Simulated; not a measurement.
Here is a crystal structure:

```yaml
crystal:
  lattice:
    - [3.10667, 0.00000, 0.00000]
    - [-1.55333, 2.69045, 0.00000]
    - [0.00000, 0.00000, 27.05698]
  atoms:
    - { symbol: N, position: [0.33333, 0.66667, 0.31894] }
    - { symbol: Al, position: [0.66667, 0.33333, 0.34072] }
    - { symbol: N, position: [0.66667, 0.33333, 0.41094] }
    - { symbol: Al, position: [0.33333, 0.66667, 0.43272] }
    - { symbol: N, position: [0.33310, 0.66655, 0.50172] }
    - { symbol: Al, position: [0.66644, 0.33322, 0.52574] }
    - { symbol: N, position: [0.66640, 0.33320, 0.59457] }
    - { symbol: Al, position: [0.33354, 0.66677, 0.62081] }
    - { symbol: F, position: [0.32304, 0.66152, 0.68106] }
```

Q: Give a crystallographic description of this input.

A: Chemical formula Al₄N₄F. Cell content 4 Al, 4 N, 1 F; Z = 1. About every F there is one Al at 1.63 Å. The contacts within bonding distance build Al4N4F layers parallel to (001).

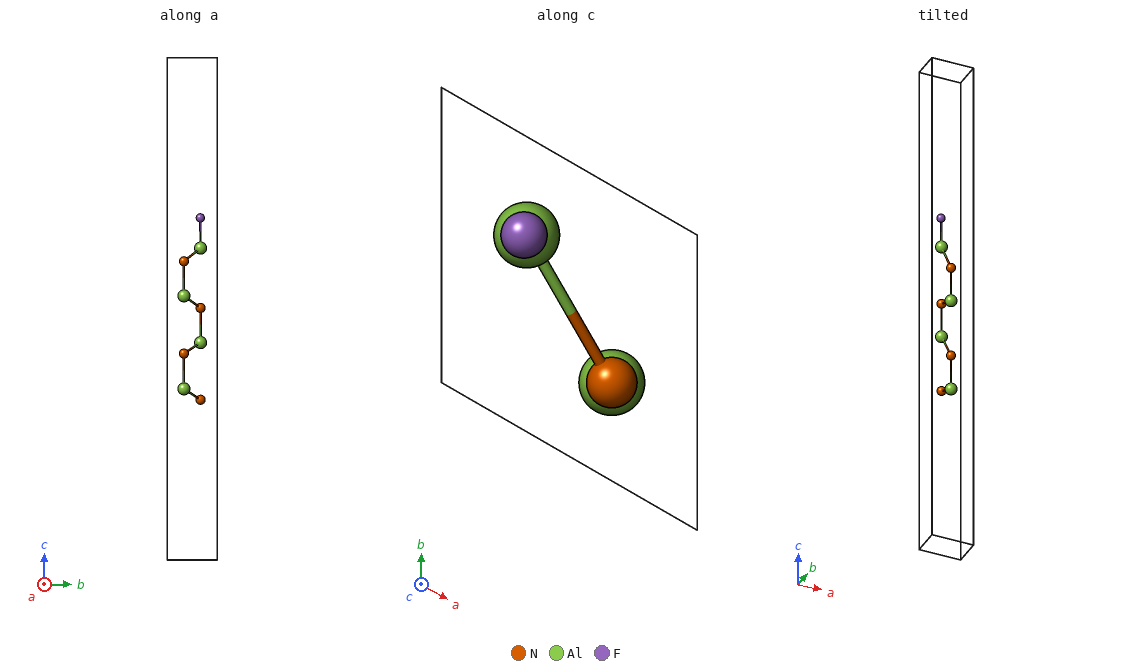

An orthographic ball-and-stick view of the structure, along the a axis, along the c axis and slightly off an axis. The frame is the simulation cell; atoms at its boundary are shown with their periodic copies.

The initial geometry was a structure based on an entry of the Crystallography Open Database, from which, or from its relaxed cell, a slab was cut and an adsorbate added. The atoms were relaxed in a fixed cell with the program, DFT r2SCAN, scalar-relativistic, plane waves, PAW, but for four held in place.

Some atoms or directions were held in place while the rest relaxed, and force components of up to 1.9 eV/Å remain.

Run time: the r2SCAN relaxation behind this (9 atoms in its input) took 4.5 min (wall time) on 2 threads of Intel Xeon 6975P-C (Granite Rapids), with a peak memory of 1.2 GiB. Launch command: `dft run input.yaml --threads 2 --pin off --max-ram 5120MiB --backend cpu --events-out ev --progress --plain --runs-dir out`. The host was shared, and the program was a development build.
